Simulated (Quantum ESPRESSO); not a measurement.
System: Ti.

```xyz
4
Lattice="0.0000 0.0000 -3.2820 -3.2164 -3.2164 0.0000 -3.3476 3.3476 0.0000" Properties=species:S:1:pos:R:3 pbc="T T T"
Ti   -1.6082   -1.6082   -1.6410
Ti   -3.2820    0.0656    0.0000
Ti   -1.6738    1.6738   -1.6410
Ti    0.0000    0.0000    0.0000
```

Space group Fmmm; computed pressure about −2 GPa in this cell.

The calculation used Kohn-Sham DFT of a periodic cell, PBE, SSSP 1.3 efficiency PBE in Quantum ESPRESSO.

Question: Predict the valence pseudo-density between the atoms.

Answer: Ti–Ti (2.80 Å): the density is about 0.19 e/Å³ at the midpoint.

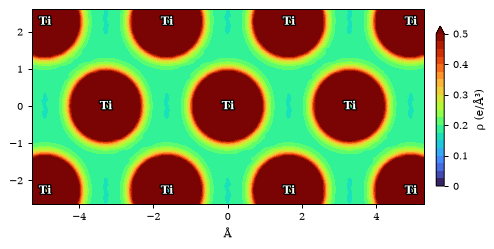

Computed valence pseudo-density on the (001) plane of the conventional cell. 

Time and hardware: the PBE single point behind this needed 21 s of wall time on one thread of Arm Neoverse V2. The host was shared with other jobs. The version of Quantum ESPRESSO was 7.5.
